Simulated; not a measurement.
## Al₈CuAs₈: nudged elastic band (part 3 of 3)

Continued. System: Al₈CuAs₈ (defect cell, 17 atoms in the cell). Method: DFT PBEsol, scalar-relativistic, plane waves, PAW, no spin polarisation; cutoff 420 eV, 2×2×2 k-mesh, Gaussian smearing of 0.02 eV. The structure derives from a Materials Project entry. It belongs to a series of runs on one base structure; here: climbing-image band for the jump of Cu by 1.08 A.

Geometry of the input (Å; fractional positions):
```
0.0000  5.6758  -5.6758
5.6758  5.6758  0.0000
5.6758  0.0000  -5.6758
Al 0.4976  0.0121  0.4977
Al 0.5120  0.5160  0.5119
Al 0.0045  0.0039  0.4951
Al 0.0114  0.4974  0.4981
Al 0.4950  0.0038  0.0045
Al 0.4981  0.4974  0.0113
Al -0.0019  -0.0012  -0.0019
Al 0.0036  0.4946  0.0036
As 0.1231  0.1225  0.1231
As 0.1248  0.6250  0.1248
As 0.6252  0.1250  0.1252
As 0.6203  0.6204  0.1402
As 0.1252  0.1250  0.6252
As 0.1402  0.6204  0.6203
As 0.6202  0.1424  0.6202
As 0.6371  0.6377  0.6371
Cu 0.7832  0.7848  0.7832
```

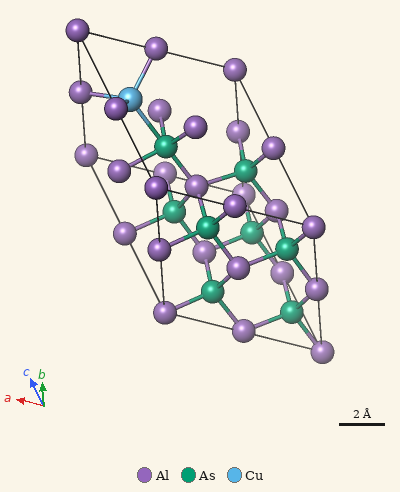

**Figure 1.** The starting structure (ball-and-stick view of the cell of the calculation, seen at an oblique angle).

### Output, continued
```
  k-point 7: bands = ["-104.8990", "-62.4644", "-62.4578", "-62.4260", "-27.7268", "-27.7255", "-27.7066", "-27.7052", "-27.7033", "-27.7027", "-27.7022", "-27.7011", "-27.6832", "-27.6815", "-27.6806", "-27.6788", "-27.6781", "-27.6774", "-27.6758", "-27.6750", "-27.6579", "-27.6560", "-27.6556", "-27.6537", "-27.4592", "-27.4591", "-27.4571", "-27.4571", "-27.4550", "-27.4546", "-27.4531", "-27.4529", "-27.4523", "-27.4509", "-27.4497", "-27.4475", "-27.4468", "-27.4459", "-27.4447", "-27.4439", "-27.4420", "-27.4403", "-27.4399", "-27.4381", "-4.7647", "-4.4845", "-3.6884", "-3.6707", "-3.5850", "-3.4108", "-3.3235", "-3.3178", "1.0269", "1.5868", "1.6253", "1.6764", "1.7059", "1.8226", "2.8727", "3.0485", "3.5272", "3.5328", "3.6085", "3.9055", "3.9662", "4.0239", "4.0758", "4.1019", "4.6549", "4.7064", "4.9691", "5.0186", "5.1130", "5.1982", "5.2954", "5.5561", "5.5972", "6.3799", "6.3879", "6.5854", "6.6275", "8.2730", "9.1025", "9.1774", "9.1956", "9.2871", "9.3487", "9.3650", "9.3665", "11.3284", "11.3576", "11.3986", "11.6285", "11.7043", "11.7179", "11.8345", "11.8471", "11.9094", "11.9663"]
this run last wrote the band of iteration 6 to [file]; this run last wrote the band within `neb.f_tol` of iteration 4 to [file]
--- NEB band (7 images, 6 band iterations, 214 SCF iterations) ---
  forward barrier  = 0.021230 eV
  backward barrier = 0.021230 eV
  lagrangian_above_aufbau_ev (what the smearing adds, to first order; not taken off the barriers): saddle image -0.000001 eV, end points -0.002819 and -0.002819 eV
  climbing image's point = of an order that was not read
  energies are F+E_penalty+E_count in eV, relative to image 0
  image     s (Å)  Δ vs image 0  max|band force component| (eV/Å)
      0    0.0000      0.000000                                 —
      1    0.2060      0.005880                          1.796e-2
      2    0.4119      0.016714                          3.331e-2
  *   3    0.6178      0.021230                          3.567e-2
      4    0.8229      0.016102                          3.180e-2
      5    1.0280      0.005321                          2.122e-2
      6    1.2331     -0.000000                                 —
  climbing-image geometry (image 3):
  cell:  # Å, volume = 365.6888 Å³
    - [0.0, 5.675801601, -5.675801601]
    - [5.675801601, 5.675801601, 0.0]
    - [5.675801601, 0.0, -5.675801601]
  atoms:
    - { symbol: Al, position: [0.4982997353418447, 0.007742858465717428, 0.49765089079420133] }
    - { symbol: Al, position: [0.5141228531152633, 0.5143992719242443, 0.48531845387891376] }
    - { symbol: Al, position: [0.0041560073667258335, 0.004461980631643603, 0.49564227447136433] }
    - { symbol: Al, position: [0.007554607573210359, 0.49853010143841775, 0.4975821550258144] }
    - { symbol: Al, position: [0.49829328558401453, 0.007789822581787315, -0.003811363656186867] }
    - { symbol: Al, position: [0.4962189696695133, 0.4964977913752786, 0.0035899768150950695] }
    - { symbol: Al, position: [0.0008332171239083112, 0.0009595992743710482, -0.0008532355139576129] }
    - { symbol: Al, position: [0.0076062847631524575, 0.49849933301539473, -0.0037512011336096524] }
    - { symbol: As, position: [0.12542477567881832, 0.12564511638701636, 0.12288741514052294] }
    - { symbol: As, position: [0.12341858918286626, 0.6276065844861018, 0.12443759542381745] }
    - { symbol: As, position: [0.6274075559505058, 0.12363155561850014, 0.12442309838540844] }
    - { symbol: As, position: [0.6291341020992032, 0.6292796702721511, 0.11386284693455101] }
    - { symbol: As, position: [0.1253586823180905, 0.12560165213507207, 0.6260951549690184] }
    - { symbol: As, position: [0.1408230681525069, 0.6226011689024828, 0.6183118935769943] }
    - { symbol: As, position: [0.6223453970028474, 0.14112880415550078, 0.6182709922952523] }
    - { symbol: As, position: [0.6288362495304639, 0.6289950247602103, 0.627504020048865] }
    - { symbol: Cu, position: [0.7696459878470651, 0.7700680891261088, 0.729400607793936] }
```

### The last band as extended XYZ (Å, eV, eV/Å)
```
17
Lattice="0.0000 5.6758 -5.6758 5.6758 5.6758 0.0000 5.6758 0.0000 -5.6758" Properties=species:S:1:pos:R:3:forces:R:3 image=0 energy=-49293.77933
Al    2.8932    2.8931   -5.6491    0.0086   0.0089  -0.0083
Al    5.8346    5.8352   -5.8119   -0.0154  -0.0160  -0.0029
Al    2.8319    0.0477   -2.8356    0.0082  -0.0137   0.0048
Al    5.6501    2.8877   -2.8914   -0.0053   0.0072   0.0061
Al    0.0476    2.8316   -2.8355   -0.0133   0.0087   0.0049
Al    2.8876    5.6503   -2.8913    0.0068  -0.0059   0.0062
Al   -0.0178   -0.0177    0.0218   -0.0064  -0.0067  -0.0065
Al    2.8275    2.8274   -0.0408    0.0085   0.0090   0.0021
As    1.3936    1.3934   -1.3970    0.0000   0.0001   0.0017
As    4.2557    4.2557   -1.4168    0.0008   0.0008  -0.0002
As    1.4202    4.2580   -4.2590    0.0003  -0.0003  -0.0012
As    4.3169    7.0421   -4.3161    0.0060  -0.0059  -0.0072
As    4.2581    1.4203   -4.2591   -0.0003   0.0003  -0.0012
As    7.0421    4.3172   -4.3164   -0.0057   0.0056  -0.0069
As    4.3282    4.3282   -7.0397    0.0044   0.0044   0.0079
As    7.2353    7.2355   -7.2318   -0.0004  -0.0003   0.0003
Cu    8.8995    8.8996   -8.8906    0.0033   0.0039   0.0003
17
Lattice="0.0000 5.6758 -5.6758 5.6758 5.6758 0.0000 5.6758 0.0000 -5.6758" Properties=species:S:1:pos:R:3:forces:R:3 image=1 energy=-49293.77344
Al    2.8855    2.8861   -5.6437   -0.0082  -0.0003  -0.0018
Al    5.7848    5.8454   -5.7829    0.0181  -0.0190  -0.0151
Al    2.8360    0.0498   -2.8332   -0.0036  -0.0079   0.0014
Al    5.6457    2.8861   -2.8833    0.0034   0.0002   0.0069
Al    0.0272    2.8458   -2.8215   -0.0071   0.0009  -0.0023
Al    2.8726    5.6344   -2.8706   -0.0059   0.0080   0.0055
Al   -0.0044   -0.0014    0.0060   -0.0059  -0.0045   0.0071
Al    2.8238    2.8458   -0.0253    0.0010   0.0015   0.0076
As    1.4045    1.4139   -1.4025   -0.0010  -0.0004   0.0027
As    4.2626    4.2585   -1.4056   -0.0088  -0.0049  -0.0045
As    1.4073    4.2584   -4.2606    0.0049  -0.0039   0.0080
As    4.2858    7.0638   -4.2840    0.0080  -0.0090  -0.0078
As    4.2648    1.4175   -4.2627   -0.0096   0.0068   0.0101
As    7.0367    4.3295   -4.3119   -0.0101   0.0031   0.0029
As    4.3141    4.3295   -7.0340   -0.0025   0.0033   0.0102
As    7.2109    7.2152   -7.2088    0.0036   0.0151  -0.0041
Cu    8.7687    8.8197   -8.7654    0.0237   0.0108  -0.0267
17
Lattice="0.0000 5.6758 -5.6758 5.6758 5.6758 0.0000 5.6758 0.0000 -5.6758" Properties=species:S:1:pos:R:3:forces:R:3 image=2 energy=-49293.76261
Al    2.8773    2.8792   -5.6471   -0.0110   0.0050  -0.0059
Al    5.7337    5.8492   -5.7331    0.0227  -0.0311  -0.0084
Al    2.8372    0.0524   -2.8339   -0.0128  -0.0005  -0.0031
Al    5.6476    2.8790   -2.8748    0.0188   0.0070  -0.0028
Al    0.0237    2.8604   -2.8121   -0.0142  -0.0036  -0.0107
Al    2.8544    5.6276   -2.8523   -0.0047   0.0173  -0.0072
Al   -0.0001    0.0060    0.0009    0.0029  -0.0082   0.0094
Al    2.8148    2.8601   -0.0231   -0.0033  -0.0012   0.0288
As    1.4064    1.4210   -1.4051    0.0112   0.0075  -0.0087
As    4.2676    4.2610   -1.4033   -0.0149  -0.0147  -0.0040
As    1.4048    4.2605   -4.2661    0.0035  -0.0111   0.0152
As    4.2512    7.0999   -4.2495    0.0063   0.0053  -0.0086
As    4.2675    1.4197   -4.2663   -0.0171   0.0061   0.0206
As    7.0381    4.3325   -4.3088   -0.0162   0.0000  -0.0080
As    4.3106    4.3323   -7.0362    0.0136   0.0079   0.0237
As    7.1765    7.1813   -7.1750   -0.0030   0.0164   0.0010
Cu    8.6379    8.7684   -8.6338    0.0184  -0.0022  -0.0312
17
Lattice="0.0000 5.6758 -5.6758 5.6758 5.6758 0.0000 5.6758 0.0000 -5.6758" Properties=species:S:1:pos:R:3:forces:R:3 image=3 energy=-49293.75809
Al    2.8685    2.8722   -5.6528   -0.0102  -0.0089   0.0125
Al    5.6742    5.8377   -5.6726    0.0033   0.0000  -0.0006
Al    2.8385    0.0489   -2.8368    0.0013   0.0357  -0.0041
Al    5.6537    2.8724   -2.8671   -0.0081  -0.0107   0.0057
Al    0.0226    2.8724   -2.8066    0.0133  -0.0029  -0.0092
Al    2.8384    5.6345   -2.8368   -0.0068  -0.0007   0.0006
Al    0.0006    0.0102    0.0001    0.0007  -0.0037   0.0054
Al    2.8081    2.8726   -0.0219    0.0045  -0.0044  -0.0089
As    1.4106    1.4250   -1.4094   -0.0081  -0.0087   0.0067
As    4.2685    4.2627   -1.4068    0.0070   0.0126   0.0020
As    1.4079    4.2627   -4.2672   -0.0020   0.0111  -0.0070
As    4.2179    7.1425   -4.2171   -0.0009   0.0032   0.0026
As    4.2665    1.4244   -4.2651    0.0064  -0.0038  -0.0079
As    7.0432    4.3330   -4.3087   -0.0078  -0.0097  -0.0056
As    4.3102    4.3333   -7.0415    0.0067  -0.0097   0.0089
As    7.1316    7.1392   -7.1307    0.0038   0.0070  -0.0023
Cu    8.5107    8.7391   -8.5083   -0.0033  -0.0062   0.0012
17
Lattice="0.0000 5.6758 -5.6758 5.6758 5.6758 0.0000 5.6758 0.0000 -5.6758" Properties=species:S:1:pos:R:3:forces:R:3 image=4 energy=-49293.76322
Al    2.8620    2.8585   -5.6514   -0.0041  -0.0048  -0.0227
Al    5.6148    5.8494   -5.6134   -0.0085  -0.0292   0.0113
Al    2.8415    0.0498   -2.8400   -0.0071   0.0115   0.0044
Al    5.6520    2.8583   -2.8612    0.0243  -0.0038   0.0029
Al    0.0273    2.8794   -2.7995    0.0033  -0.0053   0.0095
Al    2.8217    5.6271   -2.8212   -0.0065   0.0153   0.0062
Al   -0.0001    0.0032    0.0007    0.0128   0.0049  -0.0124
Al    2.8004    2.8791   -0.0270   -0.0112  -0.0039  -0.0020
As    1.4090    1.4187   -1.4086    0.0189   0.0027  -0.0172
As    4.2711    4.2596   -1.4095    0.0015  -0.0118  -0.0081
As    1.4100    4.2593   -4.2705    0.0081  -0.0102  -0.0017
As    4.1734    7.1821   -4.1727   -0.0009   0.0260   0.0001
As    4.2698    1.4198   -4.2692   -0.0062  -0.0008   0.0074
As    7.0406    4.3308   -4.3150   -0.0006   0.0005  -0.0094
As    4.3163    4.3311   -7.0391    0.0105   0.0025   0.0016
As    7.0993    7.0966   -7.0986   -0.0053   0.0109   0.0042
Cu    8.3851    8.7726   -8.3826   -0.0290  -0.0046   0.0259
17
Lattice="0.0000 5.6758 -5.6758 5.6758 5.6758 0.0000 5.6758 0.0000 -5.6758" Properties=species:S:1:pos:R:3:forces:R:3 image=5 energy=-49293.77400
Al    2.8523    2.8429   -5.6486   -0.0008   0.0024  -0.0064
Al    5.5666    5.8446   -5.5653   -0.0149  -0.0223   0.0148
Al    2.8407    0.0469   -2.8400   -0.0001  -0.0037  -0.0003
Al    5.6491    2.8428   -2.8520    0.0062   0.0028   0.0009
Al    0.0300    2.8845   -2.7904    0.0030  -0.0003  -0.0024
Al    2.8033    5.6334   -2.8032    0.0043   0.0025  -0.0038
Al    0.0052   -0.0044   -0.0049    0.0086  -0.0025  -0.0089
Al    2.7908    2.8842   -0.0299    0.0023   0.0001  -0.0029
As    1.4117    1.4157   -1.4116    0.0083   0.0042  -0.0079
As    4.2682    4.2561   -1.4144    0.0000  -0.0039  -0.0036
As    1.4145    4.2560   -4.2678    0.0036  -0.0036   0.0001
As    4.1403    7.2141   -4.1399   -0.0046   0.0202   0.0045
As    4.2717    1.4110   -4.2714    0.0041  -0.0031  -0.0038
As    7.0372    4.3273   -4.3162    0.0066   0.0009  -0.0064
As    4.3170    4.3278   -7.0362    0.0065   0.0012  -0.0063
As    7.0655    7.0601   -7.0652   -0.0067  -0.0032   0.0068
Cu    8.2527    8.8248   -8.2514   -0.0266   0.0083   0.0256
17
Lattice="0.0000 5.6758 -5.6758 5.6758 5.6758 0.0000 5.6758 0.0000 -5.6758" Properties=species:S:1:pos:R:3:forces:R:3 image=6 energy=-49293.77933
Al    2.8439    2.8356   -5.6281   -0.0082  -0.0048  -0.0137
Al    5.5170    5.8119   -5.5164    0.0155   0.0029  -0.0160
Al    2.8483    0.0408   -2.8484   -0.0085  -0.0021   0.0090
Al    5.6282    2.8355   -2.8442    0.0133  -0.0049   0.0087
Al    0.0257    2.8914   -2.7881    0.0053  -0.0061   0.0072
Al    2.7826    5.6491   -2.7827   -0.0086   0.0083   0.0089
Al    0.0178   -0.0218   -0.0177    0.0064   0.0065  -0.0067
Al    2.7882    2.8913   -0.0255   -0.0068  -0.0062  -0.0059
As    1.4201    1.4168   -1.4201   -0.0008   0.0002   0.0008
As    4.2556    4.2590   -1.4178   -0.0003   0.0012  -0.0003
As    1.4177    4.2591   -4.2555    0.0003   0.0012   0.0003
As    4.1163    7.2318   -4.1161    0.0004  -0.0003  -0.0003
As    4.2822    1.3970   -4.2824    0.0000  -0.0017   0.0001
As    7.0347    4.3161   -4.3095   -0.0060   0.0072  -0.0059
As    4.3095    4.3164   -7.0344    0.0057   0.0069   0.0057
As    7.0234    7.0397   -7.0234   -0.0044  -0.0079   0.0044
Cu    8.1279    8.8906   -8.1278   -0.0033  -0.0003   0.0039
```

A run of the PBEsol path search behind this (17 atoms in its input) took 2.5 min of wall time on 4 threads of Intel Xeon Platinum 8488C (Sapphire Rapids), with a peak memory of 2.3 GiB. Command: `dft run input.yaml --threads 4 --pin off --max-ram 8192MiB --backend cpu --events-out ev --progress --plain --runs-dir out`. The host was shared with other jobs. The program was a development build.
